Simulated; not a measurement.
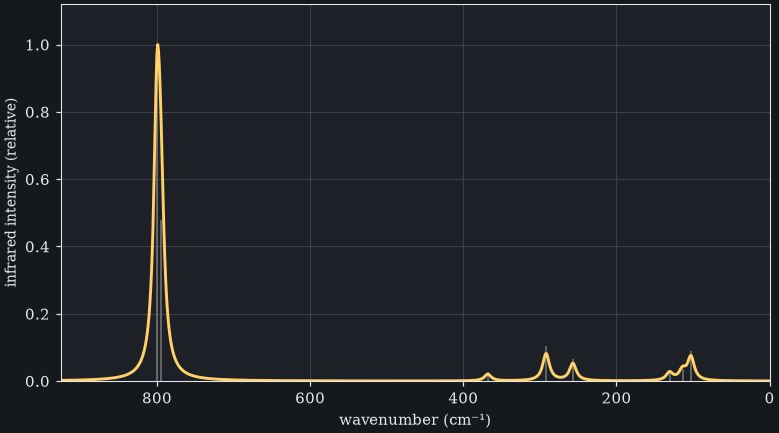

Plotted: infrared spectrum of the zone-centre phonons for BaWO₄, space group I4_1/a (No. 88). Lines are broadened by Lorentzians of 11 cm⁻¹ full width; the spectrum is scaled to its strongest line. These are zero-field (TO) frequencies; inactive modes don't show.

The given structure:
```xyz
12
Lattice="-2.8029 2.8029 6.2761 2.8029 -2.8029 6.2761 2.8029 2.8029 -6.2761" Properties=species:S:1:pos:R:3 pbc="T T T"
Ba    2.8029    0.0000    3.1381
Ba    0.0000    0.0000    6.2761
W     0.0000    2.8029    3.1381
W     0.0000    0.0000    0.0000
O     0.7200    1.2960   -0.9980
O     2.0829    1.5069    5.2781
O     3.5229    1.2960   -2.1401
O     1.2960    2.0829    2.1401
O     4.3097    0.7200    0.9980
O    -1.5069    2.0829    7.2741
O     1.5069    0.7200    8.4162
O    -0.7200    1.5069    4.1361
```

Computed with an electronic-structure code: infrared-active and silent optical phonons at the zone centre of an insulator with atoms at rest in the given cell, intensity summed over the level, zero macroscopic field, imaginary frequencies are negative; PAW. Level: PBEsol, no spin polarisation.

```tsv
setting	value
wave cutoff	420 eV
k mesh	6×6×6
occupations	fixed
pressure	0 GPa
```

Which are the strongest infrared lines?

The strongest infrared line is at 799.8 cm⁻¹, followed by 794.9 (48 % of it), 291.9 (10 % of it) and 102.8 (9 % of it).

Time and hardware: the PBEsol phonon run behind this took 4 min of wall time on 4 threads of AMD EPYC 9R45 (Zen 5), with a peak memory of 5.5 GiB. Command: `dft run input.yaml --threads 4 --pin off --max-ram 12288MiB --backend cpu --events-out ev --progress --plain --runs-dir out`. The host was shared, so the time is rough. The program was a development build.
